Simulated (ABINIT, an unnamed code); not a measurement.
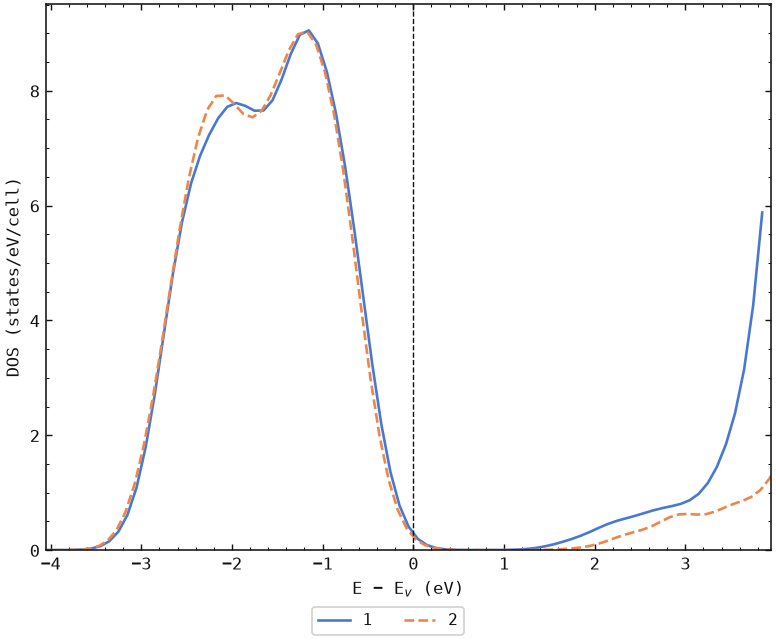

Total densities of states of La2O3, space group P321 (No. 150), 5 atoms in the cell (a = 6.370 Å, c = 3.290 Å (hexagonal axes)), by two methods on the same cell. The DOS curves are built from the levels of the k mesh with Gaussians 0.55 eV wide, which also blur the band edges; ripples of that width can come from the mesh. Each is counted from its own valence-band top.

Which curve is which? The methods: LDA (unnamed-code LAPW), r2SCAN (ABINIT).

Answer. 1 is LDA (unnamed-code LAPW); 2 is r2SCAN (ABINIT). LDA (unnamed-code LAPW) gives a gap of 1.49 eV and r2SCAN (ABINIT) gives a gap of 1.94 eV.

Settings. LDA (unnamed-code LAPW): all-electron LAPW, no spin polarisation, no spin-orbit coupling, 5×5×8 k mesh, Fermi-Dirac smearing of 0.05 eV (unnamed code). r2SCAN (ABINIT): JTH PAW PBE v2.0, no spin polarisation, no spin-orbit coupling, 4×4×7 k mesh, 762 eV cutoff, Fermi-Dirac smearing of 0.05 eV (ABINIT 10.8.3 (patched build)).

Gaps are the smallest over all k points computed. The two runs differ in program as well. The cell is at −5 GPa in LDA (unnamed-code LAPW) and −0 GPa in r2SCAN (ABINIT). Spin-orbit coupling is left out, which matters for La. Semilocal functionals put the empty 4f levels of La too low. LDA, GGA and most meta-GGA functionals understate gaps. The usual form of La2O3 is the A type (P-3m1). r2SCAN (ABINIT): the PAW data sets were made with another functional. r2SCAN (ABINIT): the mesh misses the band edges, which the band path finds closer together.

Wall times with 5 atoms in the input: LDA band structure in the unnamed code, 14 s on 4 threads of Intel Xeon 6975P-C (Granite Rapids). The hosts were shared, so the times are rough. The unnamed code was a development build.
